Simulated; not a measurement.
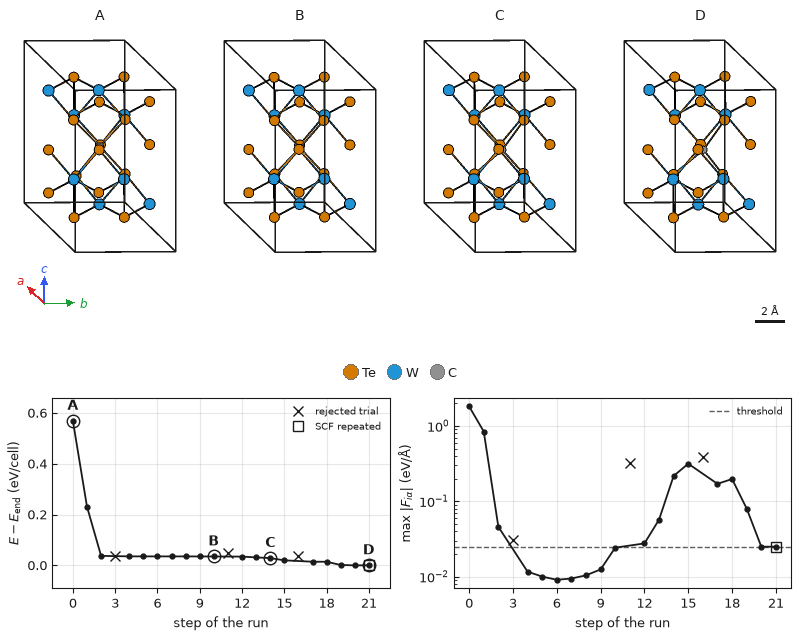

Frames of a relaxation of a defect cell of composition Te₁₆W₈C, marked on the history of the run. A ball-and-stick model of the cell of the calculation (origin shifted), seen from a free direction.

Case: C interstitial, charge +0, atoms relaxed at the host's cell.

Theory: DFT PBE+D3(BJ), scalar-relativistic, plane waves, PAW. Settings: plane-wave cutoff 420 eV; k-point mesh 3 × 3 × 2; occupations gaussian; smearing width 0.01 eV; mesh shifted by (0, 0, 0.5); no spin polarisation; atoms relaxed in a fixed cell; force threshold 0.025 eV/Å; at most 45 steps.

> Describe the path.

The largest move is that of the C atom, 0.43 Å roughly along −a. By element the largest moves are C 0.43 Å, Te 0.21 Å, W 0.09 Å. The lattice vectors keep their values. Some distances before and after: C–Te 2.610 → 2.204 Å, C–Te 2.599 → 2.917 Å, C–Te 2.536 → 2.246 Å, C–Te 2.624 → 2.881 Å. Among the angles between lasting bonds that change: Te–C–Te 92.3° → 111.4°, W–Te–C 95.4° → 106.7°, Te–C–Te 94.3° → 105.3°. Over 17 accepted moves (21 points after the start) the energy falls by 0.569 eV per cell of the calculation. Largest force component: 1.8 eV/Å at the start, 0.025 eV/Å at the end. The line search rejected the trial steps at points 3, 11, 16 of the run, counted from 0. 1 step only repeated the SCF at the same geometry. The forces were under the threshold at step 4 (counted from 0), but the run went on from there. Cost: 13 min on 4 threads of Intel(R) Xeon(R) Platinum 8259CL CPU @ 2.50GHz (Skylake/Cascade Lake), on a shared host, peak memory 3 GiB. From step 0 to 10: a Te atom moves most (0.17 Å), energy −0.534 eV per cell of the calculation. From step 10 to 14: the C atom moves most (0.26 Å), energy −6.3 meV per cell of the calculation. From step 14 to 21: the C atom moves most (0.13 Å), energy −28.6 meV per cell of the calculation.

| step | E − E(0), meV/atom | largest force component, eV/Å | note |
| --- | --- | --- | --- |
| 0 | 0.00 | 1.8189 |  |
| 1 | -13.51 | 0.8448 |  |
| 2 | -21.26 | 0.0459 |  |
| 3 | -21.24 | 0.0302 | rejected |
| 4 | -21.34 | 0.0116 |  |
| 5 | -21.34 | 0.0100 |  |
| 6 | -21.34 | 0.0091 |  |
| 7 | -21.34 | 0.0094 |  |
| 8 | -21.34 | 0.0104 |  |
| 9 | -21.35 | 0.0125 |  |
| 10 | -21.36 | 0.0243 |  |
| 11 | -20.81 | 0.3182 | rejected |
| 12 | -21.37 | 0.0276 |  |
| 13 | -21.50 | 0.0571 |  |
| 14 | -21.61 | 0.2177 |  |
| 15 | -21.96 | 0.3155 |  |
| 16 | -21.28 | 0.3905 | rejected |
| 17 | -22.18 | 0.1707 |  |
| 18 | -22.18 | 0.1977 |  |
| 19 | -22.69 | 0.0801 |  |
| 20 | -22.75 | 0.0250 |  |
| 21 | -22.75 | 0.0250 | same geometry, SCF repeated |

Limits of the set-up: the periodic images lie only 7.0 Å apart, so the values are limited by the cell's size.
